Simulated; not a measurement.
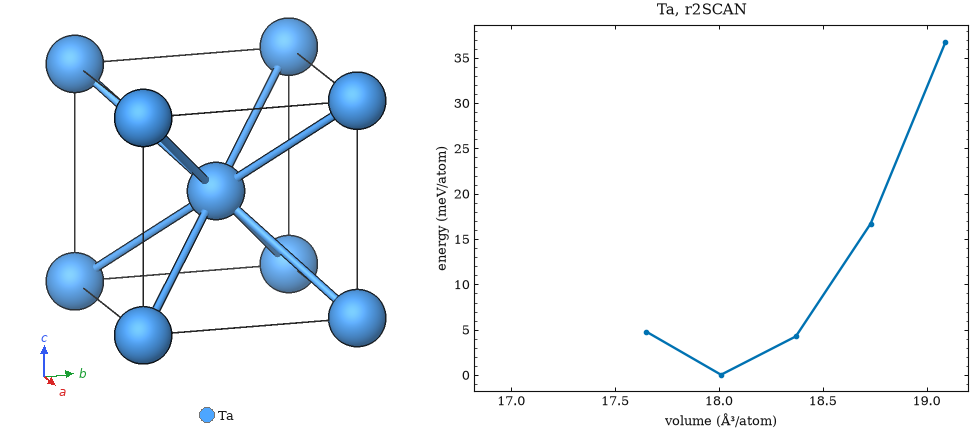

The figure shows the energy against volume for Ta, space group Im-3m (No. 229). The conventional cell is drawn beside the plot.

Cell as given: a = 2.860 Å, b = 2.860 Å, c = 2.860 Å, α = 109.47°, β = 109.47°, γ = 109.47°; 1 atom.

Computed with an electronic-structure code: plane-wave DFT, no spin polarisation; energies at scaled volumes of the given cell, shape and fractions fixed, counted from the fit's minimum, third-order Birch-Murnaghan fit. Level: r2SCAN.

k mesh 11×11×11; occupations Fermi–Dirac; smearing width 0.05 eV; potentials built-in PAW; wave cutoff 500 eV; density cutoff 2000 eV.

The points at volume 16.93 Å³/atom and 17.29 Å³/atom are left out of the plot. What values does the calculation give there?

| volume (Å³/atom) | energy (meV/atom) |
| --- | --- |
| 16.93 | 45.07 |
| 17.29 | 19.43 |

A run of the r2SCAN equation of state behind this took 13 s of wall time on one thread of Intel Xeon at 2.3 GHz. The host was shared, and the program was a development build.
